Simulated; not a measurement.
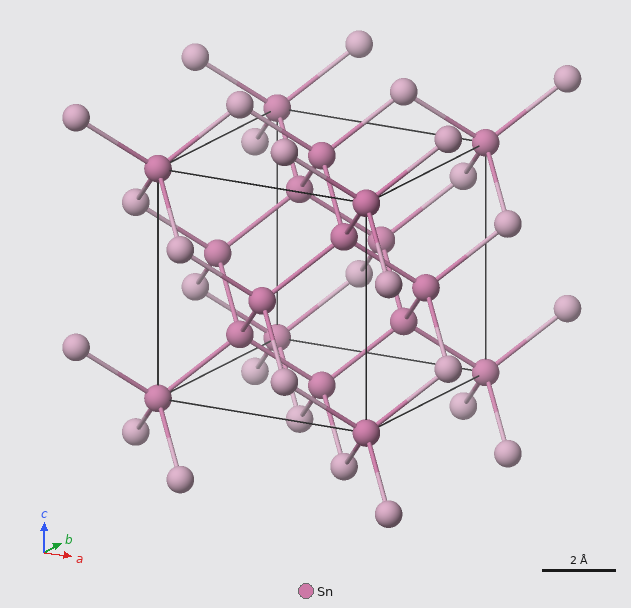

The image is a ball-and-stick drawing of a crystal, viewed from a general direction. Thin lines show the conventional unit cell, with boundary atoms drawn in all their periodic places. The bonded neighbours beyond the faces are included, in fainter colours. Cell: a = 6.658 Å, b = 6.658 Å, c = 6.658 Å, α = 90.00°, β = 90.00°, γ = 90.00°.

The element is tin. The atoms follow space group Fd-3m (No. 227); the Bravais lattice is face-centred cubic. Type of structure: diamond. The cell holds eight atoms. Sn is linked to four Sn in a tetrahedral arrangement at about 2.9 Å. The bonds build a three-dimensional framework.

It goes back to a structure as deposited in the Crystallography Open Database. Earlier steps of the study may have refined or changed the cell and positions. It went into a calculation with the program.
